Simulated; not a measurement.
Structure data:

```
CELL_PARAMETERS angstrom
3.88384 0.00000 0.00000
-1.94192 3.36351 0.00000
0.00000 0.00000 6.17634
ATOMIC_POSITIONS crystal
Zn 0.33333 0.66667 0.99541
Zn 0.66667 0.33333 0.49541
Se 0.33333 0.66667 0.38959
Se 0.66667 0.33333 0.88959
```

> What does this file describe?

The material is ZnSe. It takes space group P6_3mc (No. 186) on a primitive hexagonal lattice. The prototype is wurtzite. Content of the cell: 2 Zn, 2 Se (Z = 2). Zn is coordinated by four Se in a tetrahedral arrangement at 2.34 to 2.43 Å. Each Se has four Zn in a tetrahedral arrangement at 2.34 to 2.43 Å. The bonds build a three-dimensional framework.

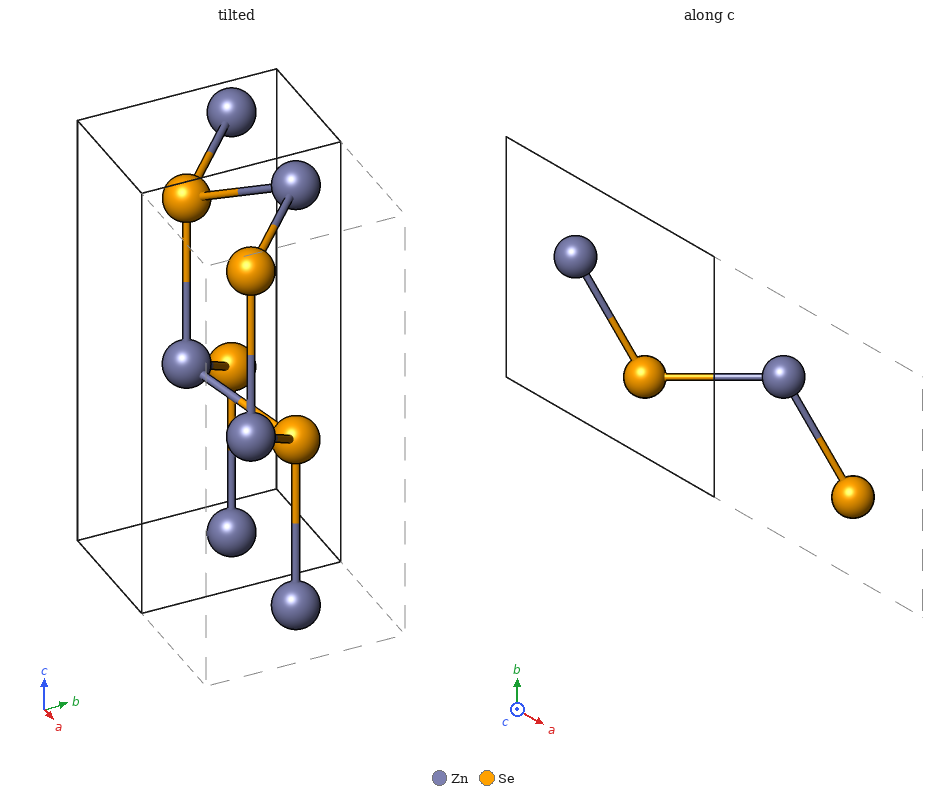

This ball-and-stick model is shown slightly off an axis and along the c axis. A 2×1×1 array of cells is drawn; the conventional unit cell has the solid edges.

It goes back to a structure as deposited in the Crystallography Open Database. The cell was then strained or its atoms displaced on purpose. It was the input of a calculation with the program.

At this level of theory the cell isn't at rest (compressed, at 13 GPa), so its distances can differ from those at equilibrium, the more so the softer the solid.

Timing: the PBE single point behind this (4 atoms in its input) needed 11 s of wall time on one thread (processor not recorded). Launch command: `dft run input.yaml --threads 1 --pin off --max-ram 1331MiB --backend cpu --events-out ev --progress --plain --runs-dir out`. The program was a development build.
